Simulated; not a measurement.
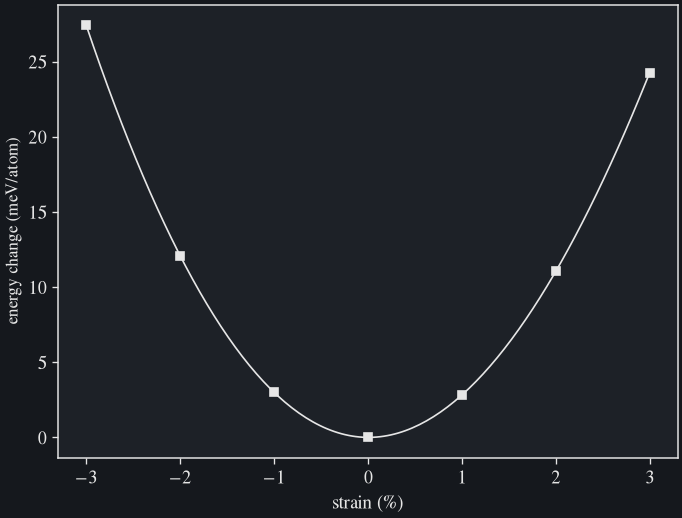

The plot gives the computed energy change against strain.

Computed with an electronic-structure code: energy, stress and cell of a relaxed crystal along a series of strains, atoms and what the cell freedom names relaxed within the symmetry; stress is positive in compression; plane waves with PAW datasets, Γ-centred k mesh; energies extrapolated to zero smearing. Level: r2SCAN, no spin polarisation.

**For which of these solids was it computed?**
A. Al₃Ni₂, P-3m1 (No. 164), 13.5 Å³/atom, strain kind biaxial ab
B. Ta₂N, P-31m (No. 162), 13.3 Å³/atom, strain kind isotropic
C. SiNi₂, P6_3/mmc (No. 194), 10.6 Å³/atom, strain kind uniaxial c

A, Al₃Ni₂: energy change from 0.00 meV/atom to 27.42 meV/atom. The others give: SiNi₂, energy change from 0.00 meV/atom to 47.77 meV/atom; Ta₂N, energy change from 0.00 meV/atom to 47.91 meV/atom.

For Al₃Ni₂, limits of the calculation: no spin polarisation, a magnetic state may lie lower.

For SiNi₂, limits of the calculation: no spin polarisation, a magnetic state may lie lower.

For Ta₂N, limits of the calculation: no spin polarisation, a magnetic state may lie lower; odd electron count without spin.

Wall times: r2SCAN single point (3 runs, 5 to 9 atoms), 36 to 52 s each on 1 to 2 threads; r2SCAN relaxation (4 runs, 9 atoms), 1.8 to 1.9 min each on 2 threads; r2SCAN cell relaxation (12 runs, 5 to 6 atoms), 71 s to 5.2 min each on one thread. They ran on various AMD EPYC and Arm Neoverse processors. This isn't a like-for-like benchmark. The hosts were shared, and the program was a development build.
